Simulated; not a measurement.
## Two runs on ZrOs

System: ZrOs (Pm-3m, 2 atoms in the cell).
Method of the first run: DFT PBE, scalar-relativistic, plane waves, PAW, no spin polarisation.

The structure derives from an entry of the Crystallography Open Database. Text and figures count atoms from 1; the logs count them from 0 in places.

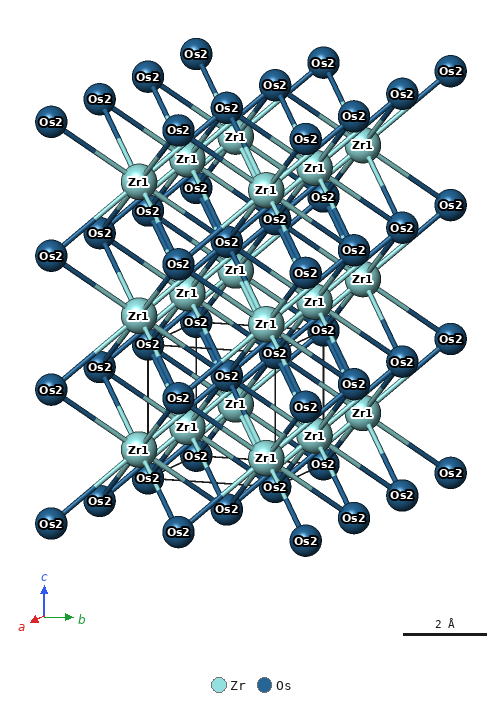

Figure 1. The structure as given in the input (ball-and-stick view of the cell of the calculation, repeated 3 × 2 × 3, seen slightly off an axis; atoms are numbered from 1 in the order of the input). Near neighbours in the crystal (not all of them lie inside the picture): Zr has 8 Os at 2.84 Å; Os has 8 Zr at 2.84 Å.

**Input, the first run**
```yaml
crystal:
  lattice:
    - [3.2822303335, 0.0, 0.0]
    - [0.0, 3.2822303335, 0.0]
    - [0.0, 0.0, 3.2822303335]
  atoms:
    - { symbol: Zr, position: [0.5, 0.5, 0.5] }
    - { symbol: Os, position: [0.0, 0.0, 0.0] }
basis:
  ecutwfc: 420
kpoints:
  mp_grid: { grid: [14, 14, 14] }
  band_path:
    path:
      - [[0.0, 0.0, 0.0], [0.0, 0.5, 0.0], [0.5, 0.5, 0.0], [0.0, 0.0, 0.0], [0.5, 0.5, 0.5], [0.0, 0.5, 0.0]]
      - [[0.5, 0.5, 0.5], [0.5, 0.5, 0.0]]
    npoints: 14
hamiltonian:
  xc: pbe
scf:
  occupations: { method: gaussian, width: 0.1 }
  n_extra_bands: 6
output:
  forces: true
  stress: true
  eigenvalues: true
  populations: true
  dos: { projected: true, de: 0.02, nscf_kmesh: { grid: [21, 21, 21] } }
  bader: true
  write_density: true
  write_potential: true
  elf: true
  volumetric_format: npy
```

Command:
```bash
dft run input.yaml --threads 1 --pin off --max-ram 2560MiB --backend cpu --events-out ev --progress --plain --runs-dir out
```

Hardware: 1 thread of Arm Neoverse V1, 24 GiB of memory available, shared host.

**Output, shortened to warnings, some set-up lines, iterations and results (the first run)**
```
Basis set: ecut = 420 eV, 739 PW (Γ), exchange–correlation on 48×48×48 points (8 copies of the dense FFT grid, shifted against one another)
Symmetry: 48 space group operations
k-points: 120 of 2744
Initial density: superposition of atomic densities (neutral atoms: chi_scale 0, normalization atom), corrected by the library's trained network
[...]
SCF iter   1: F=—  HF=-15569.475064 eV  |F-HF|=—  |Δ(HF+E_count)|=         —  Δρ=3.32e-3  dr2=4.62e-3  ethr=1.77e-3  ⟨swp⟩=4.1  Hψ=9415  notcnv=0
SCF iter   2: F=—  HF=-15569.475430 eV  |F-HF|=—  |Δ(HF+E_count)|=   3.66e-4  Δρ=2.16e-3  dr2=2.47e-3  ethr=1.65e-5  ⟨swp⟩=1.3  Hψ=3467  notcnv=0
SCF iter   3: F=—  HF=-15569.475143 eV  |F-HF|=—  |Δ(HF+E_count)|=   2.87e-4  Δρ=3.50e-4  dr2=6.64e-5  ethr=8.83e-6  ⟨swp⟩=1.3  Hψ=2283  notcnv=0
SCF iter   4: F=—  HF=-15569.475130 eV  |F-HF|=—  |Δ(HF+E_count)|=   1.30e-5  Δρ=8.31e-5  dr2=2.15e-6  ethr=2.37e-7  ⟨swp⟩=2.1  Hψ=2728  notcnv=0
SCF iter   5: F=-15569.475129 eV  HF=-15569.475129 eV  |F-HF|=5.00e-10  |Δ(HF+E_count)|=   4.85e-7  Δρ=1.04e-5  dr2=1.98e-8  ethr=7.69e-9  ⟨swp⟩=3.0  Hψ=3916  notcnv=0
SCF iter   6: F=-15569.475129 eV  HF=-15569.475129 eV  |F-HF|=4.00e-11  |Δ(HF+E_count)|=   2.92e-9  Δρ=1.04e-6  dr2=1.49e-10  ethr=7.06e-11  ⟨swp⟩=7.8  Hψ=13516  notcnv=0
SCF 1 converged in 6 iterations: F = -15569.475129 eV  dr2 = 1.49e-10
NSCF: frozen V_eff on 86 k-points
NSCF: frozen V_eff on 286 k-points
SCF converged after 6 iterations
Free energy (F): -15569.475129 eV
Harris-Foulkes:  -15569.475129 eV  (|F-HF|=4.00e-11)
Internal energy: -15569.473731 eV  (E = F + TS)
E sigma→0 (E₀):  -15569.474430 eV
Entropy (-TS):   -0.001398 eV (-0.699 meV/atom)
Fermi energy:    19.465286 eV
--- Per-component energies (eV) ---
  E_band       = -193.284134
  E_kinetic    = 897.626589
  E_local      = -1566.051763  (includes V_loc(G=0)·N_el)
  E_nonlocal   = 76.683707
  E_hartree    = 582.122994
  E_xc         = -429.379103
  E_vxc        = -476.243312  (∫ρ·V_xc dr)
  E_paw        = -11965.447294  (= ΣΔE_a)
  E_vpaw       = -289.545058  (= ΣTr[D̂ρ^β])
  E_aug_tail   = -0.000056  (compensation charges beyond the density's cutoff)
  E_ewald      = -3165.028804
  E_smearing   = -0.001398  (= −TS)
  E_closure    = -0.000000  (closes the sum)
  Σ components = -15569.475129   (vs F -15569.475129, Δ=0.00e0)
--- Forces (eV/Å), atoms counted from 1 ---
  atom   1  Zr     0.00000000    -0.00000000    -0.00000000
  atom   2  Os    -0.00000000     0.00000000     0.00000000
  max |Σ_I F_I| component: 1.58e-29 eV/Å
--- Stress (GPa, compression-positive) ---
       -0.013304       0.000000       0.000000
       -0.000000      -0.013304       0.000000
        0.000000       0.000000      -0.013304
  P = ⅓ Tr σ = -0.0133 GPa (-0.133 kbar)
--- Löwdin populations: 2 sites ---
  site symbol       q [e]
     0     Zr     11.8792
     1     Os     15.8893
  spilling = 0.008270 (of n_electrons = 28.000000)
--- Bader charges: 2 sites ---
  site symbol  charge [e]  shift [e]
     0     Zr      1.5453     0.0006
     1     Os     -1.5453     0.0006
  estimated error of the sums over rays = 3.9e-4 e
```

The input of the second run differs as follows (lines with − go, lines with + come):
```diff
-  xc: pbe
+  xc: lda
```

What does this change do to the results?

The total energies belong to different methods, so their difference says nothing on which is more stable or more accurate. The pressure goes from −0.01 to −10.94 GPa. The functional changes from PBE to LDA. Along LDA, PBEsol, PBE and RPBE the binding weakens and the preferred volume grows, so the same cell is under more pressure with the later ones. The number of SCF iterations is the same.

**Output, shortened to warnings, some set-up lines, iterations and results (the second run)**
```
Basis set: ecut = 420 eV, 739 PW (Γ)
Symmetry: 48 space group operations
k-points: 120 of 2744
Initial density: superposition of atomic densities (neutral atoms: chi_scale 0, normalization atom), corrected by the library's trained network
[...]
SCF iter   1: F=—  HF=-15196.973400 eV  |F-HF|=—  |Δ(HF+E_count)|=         —  Δρ=8.14e-3  dr2=2.48e-2  ethr=1.77e-3  ⟨swp⟩=4.1  Hψ=9421  notcnv=0
SCF iter   2: F=—  HF=-15196.972161 eV  |F-HF|=—  |Δ(HF+E_count)|=   1.24e-3  Δρ=5.19e-3  dr2=1.28e-2  ethr=8.87e-5  ⟨swp⟩=1.0  Hψ=3360  notcnv=0
SCF iter   3: F=—  HF=-15196.970343 eV  |F-HF|=—  |Δ(HF+E_count)|=   1.82e-3  Δρ=7.04e-4  dr2=2.16e-4  ethr=4.58e-5  ⟨swp⟩=1.3  Hψ=2293  notcnv=0
SCF iter   4: F=—  HF=-15196.970318 eV  |F-HF|=—  |Δ(HF+E_count)|=   2.47e-5  Δρ=1.38e-4  dr2=6.05e-6  ethr=7.71e-7  ⟨swp⟩=2.0  Hψ=2689  notcnv=0
SCF iter   5: F=—  HF=-15196.970315 eV  |F-HF|=—  |Δ(HF+E_count)|=   3.08e-6  Δρ=1.93e-5  dr2=7.33e-8  ethr=2.16e-8  ⟨swp⟩=2.1  Hψ=3444  notcnv=0
SCF iter   6: F=-15196.970315 eV  HF=-15196.970315 eV  |F-HF|=1.13e-10  |Δ(HF+E_count)|=   4.15e-9  Δρ=1.68e-6  dr2=3.19e-10  ethr=2.62e-10  ⟨swp⟩=8.6  Hψ=13659  notcnv=0
SCF 1 converged in 6 iterations: F = -15196.970315 eV  dr2 = 3.19e-10
NSCF: frozen V_eff on 86 k-points
NSCF: frozen V_eff on 286 k-points
SCF converged after 6 iterations
Free energy (F): -15196.970315 eV
Harris-Foulkes:  -15196.970315 eV  (|F-HF|=1.13e-10)
Internal energy: -15196.969037 eV  (E = F + TS)
E sigma→0 (E₀):  -15196.969676 eV
Entropy (-TS):   -0.001278 eV (-0.639 meV/atom)
Fermi energy:    19.134995 eV
--- Per-component energies (eV) ---
  E_band       = -201.396430
  E_kinetic    = 897.888470
  E_local      = -1578.742895  (includes V_loc(G=0)·N_el)
  E_nonlocal   = 87.882693
  E_hartree    = 582.901511
  E_xc         = -426.193985
  E_vxc        = -475.316627  (∫ρ·V_xc dr)
  E_paw        = -11596.409094  (= ΣΔE_a)
  E_vpaw       = -298.910573  (= ΣTr[D̂ρ^β])
  E_aug_tail   = -0.000067  (compensation charges beyond the density's cutoff)
  E_ewald      = -3165.028804
  E_core_change = 0.733135  (= ΣΔE_core)
  E_smearing   = -0.001278  (= −TS)
  E_closure    = 0.000000  (closes the sum)
  Σ components = -15196.970315   (vs F -15196.970315, Δ=0.00e0)
--- Forces (eV/Å), atoms counted from 1 ---
  atom   1  Zr     0.00000000     0.00000000    -0.00000000
  atom   2  Os    -0.00000000     0.00000000     0.00000000
  max |Σ_I F_I| component: 1.01e-29 eV/Å
--- Stress (GPa, compression-positive) ---
      -10.944750       0.000000       0.000000
        0.000000     -10.944750       0.000000
        0.000000       0.000000     -10.944750
  P = ⅓ Tr σ = -10.9447 GPa (-109.447 kbar)
--- Löwdin populations: 2 sites ---
  site symbol       q [e]
     0     Zr     11.8785
     1     Os     15.8992
  spilling = 0.007939 (of n_electrons = 28.000000)
--- Bader charges: 2 sites ---
  site symbol  charge [e]  shift [e]
     0     Zr      1.4788     0.0005
     1     Os     -1.4788     0.0005
  estimated error of the sums over rays = 3.3e-4 e
```

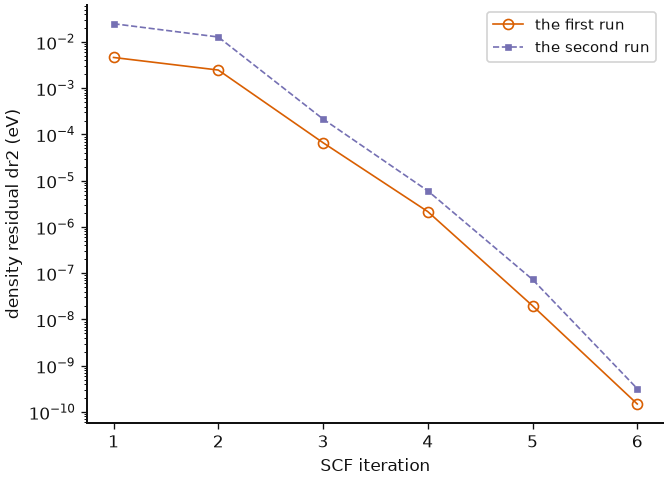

Figure 2. Convergence of the two runs: density residual dr2 against the SCF iteration. The first run takes 6 iterations in all, and the second run takes 6.

**The two runs side by side**

```csv
quantity,the first run,the second run
outcome,converged,converged
free energy per atom (eV),−7784.7376,−7598.4852
"energy per atom, smearing taken to zero (eV)",−7784.7372,−7598.4848
gap on the mesh (eV),0.00,0.00
pressure (GPa),−0.01,−10.94
largest force (eV/Å),0.000,0.000
SCF iterations,6,6
irreducible k-points,120,120
plane waves at Γ,739,739
wall time (shared host),22 s,21 s
```

For both runs: Spin–orbit coupling is left out, which matters for Os. For the second run: The cell is under a tension of 10.9 GPa at this level, so it is not at its volume of zero pressure.
